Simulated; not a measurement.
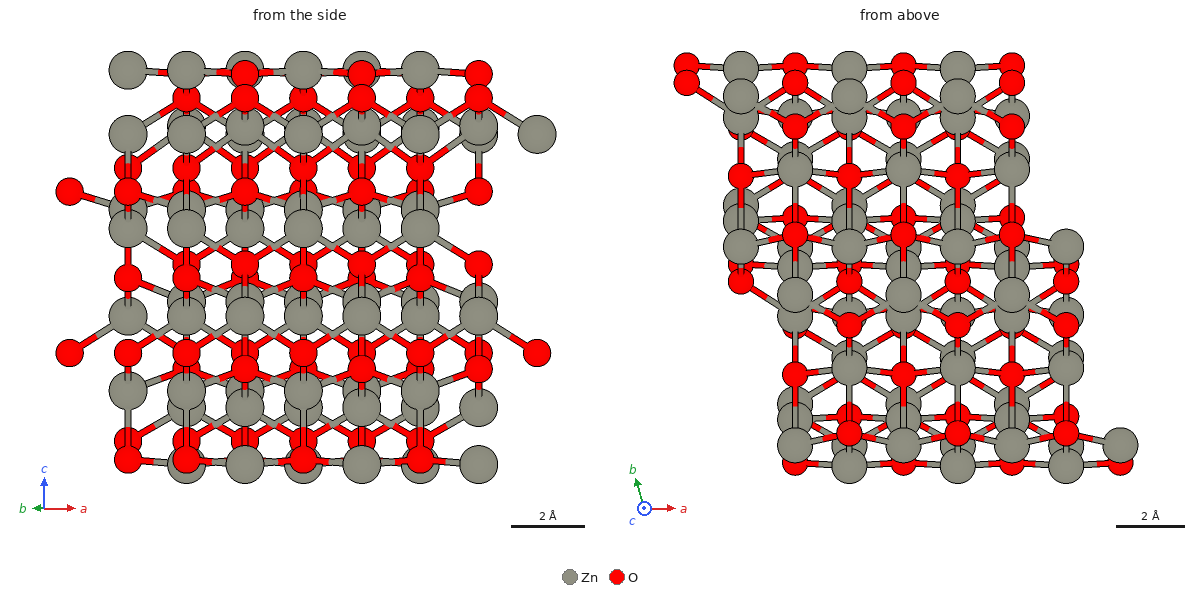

A ball-and-stick picture of a periodic slab, seen from the side and from above. The surface normal points up in side views; the vacuum is left out. 3×2 cells are drawn in the plane, with atoms at the edges repeated.

The cell holds 10 Zn, 10 O. The slab was cut from bulk ZnO (P6_3mc).

**How is each face terminated?**

The top face ends in O and Zn, the bottom face in O and Zn.

**Estimate the thickness.**

About 11 Å from the lowest to the highest atom.

**Name the surface by its Miller indices.**

(1 0 1).

Its origin is a measured structure from the Crystallography Open Database, from which, or from its relaxed cell, a slab was cut. The atoms were relaxed in a fixed cell with the program, DFT PBEsol, scalar-relativistic, plane waves, PAW.

Time and hardware: the PBEsol relaxation behind this (20 atoms in its input) needed 24 min of wall time on 2 threads of Intel Xeon Platinum 8488C (Sapphire Rapids), with a peak memory of 1.6 GiB. The host was shared with other jobs. The program was a development build.
